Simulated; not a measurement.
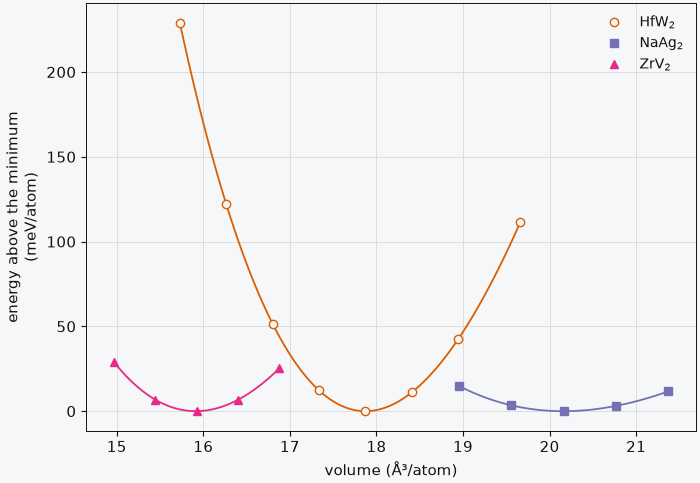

The figure shows the energy above the minimum against volume, with one curve for each compound, for HfW₂, NaAg₂ and ZrV₂ (all in space group Fd-3m (No. 227)).

Method: third-order Birch-Murnaghan fit to density functional energies at scaled volumes of the given relaxed cell, shape and atoms relaxed at each volume (as far as symmetry leaves them free); energies count from the fitted minimum; plane waves with PAW datasets, Γ-centred k mesh. Level: PBEsol, no spin polarisation.

- wave cutoff: 420 eV
- k mesh: 8×8×8
- occupations: Gaussian
- smearing width: 0.1 eV

Order the curves by fitted equilibrium volume, smallest first.

ZrV₂ 15.91, HfW₂ 17.87, NaAg₂ 20.16 Å³/atom.

Order the curves by fitted bulk modulus, smallest first.

NaAg₂ 58, ZrV₂ 151, HfW₂ 233 GPa.

Time and hardware: 18 of the runs behind this (inputs of 6 atoms) took 4.9 to 43 s of wall time each (median 7.2 s), on one thread of various Arm Neoverse and Intel Xeon processors. The hosts were shared, and the program was a development build.
